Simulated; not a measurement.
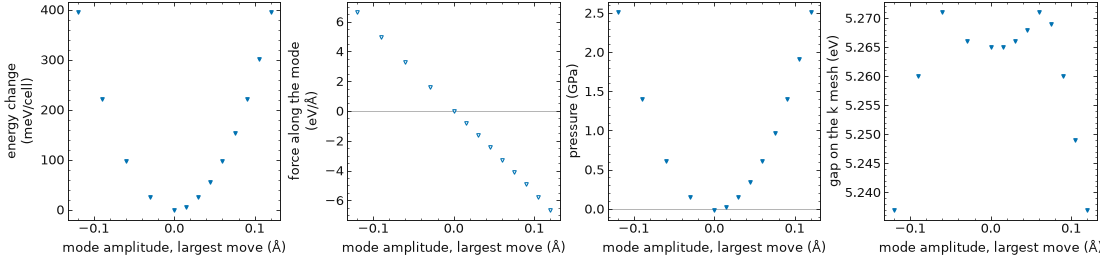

How it was computed, with an electronic-structure code: a normal mode of the cell frozen into a crystal at growing amplitude, by plane-wave density functional theory with PAW datasets, free energies less that of the undisturbed cell, pressure positive in compression; scalar-relativistic. Level: r2SCAN, no spin polarisation.

| setting | value |
| --- | --- |
| wave cutoff | 500 eV |
| k mesh | 6×6×6 |
| occupations | Gaussian |
| smearing width | 0.05 eV |
| k shift | (0, 0, 0) (mesh steps) |
| start | relaxed |

The given structure:
```
CELL_PARAMETERS angstrom
3.57682 0.00000 0.00000
0.00000 3.57682 0.00000
0.00000 0.00000 5.20267
ATOMIC_POSITIONS crystal
Hf 0.50000 0.50000 0.50000
Hf 0.00000 0.00000 0.00000
O 0.00000 0.50000 0.69616
O 0.50000 0.00000 0.80384
O 0.50000 0.00000 0.30384
O 0.00000 0.50000 0.19616
```

Displacement pattern for amplitude 1 (x, y, z for each atom, in the order of the cell):
```
atom     x      y     z
 Hf1  0.00  -0.03  0.00
 Hf2  0.00   0.03  0.00
  O3  0.00   0.04  0.00
  O4  0.00  -0.04  0.00
  O5  0.00   1.00  0.00
  O6  0.00  -1.00  0.00
```

Figure. Energy change, force along the mode, pressure and gap on the k mesh against mode amplitude for HfO₂, space group P4_2/nmc (No. 137).

The points at mode amplitude −0.09, −0.03, 0.06 and 0.12 follow from computed ones by symmetry.

The energy rises on both sides of the starting structure, which is therefore the lowest of these points. The energy change is 394.6 meV/cell at mode amplitude −0.120 Å and 394.6 meV/cell at 0.120 Å; the lowest computed point is at mode amplitude 0.000 Å (0.0 meV/cell). The force along the mode falls from 6.6 eV/Å at mode amplitude −0.120 Å to −6.6 eV/Å at 0.120 Å, and changes sign near 0.000 Å. The pressure goes from 2.509 GPa at mode amplitude −0.120 Å to 2.509 GPa at 0.120 Å, not monotonically, with a low of −0.011 GPa at 0.000 Å. The gap on the k mesh stays open and runs from 5.237 eV at mode amplitude −0.120 Å to 5.237 eV at 0.120 Å, with its largest value, 5.271 eV, at −0.060 Å.

Timing: 9 of the runs behind this (r2SCAN single point; inputs of 6 atoms) needed 10 to 14 s of wall time each (median 12 s), on 2 threads of Intel Xeon Platinum 8259CL (Skylake/Cascade Lake) or Intel Xeon Platinum 8375C (Ice Lake). Launch command: `dft run input.yaml --threads 2 --pin off --max-ram 5120MiB --backend cpu --events-out ev --progress --plain --runs-dir out`. The hosts were shared with other jobs. The program was a development build.
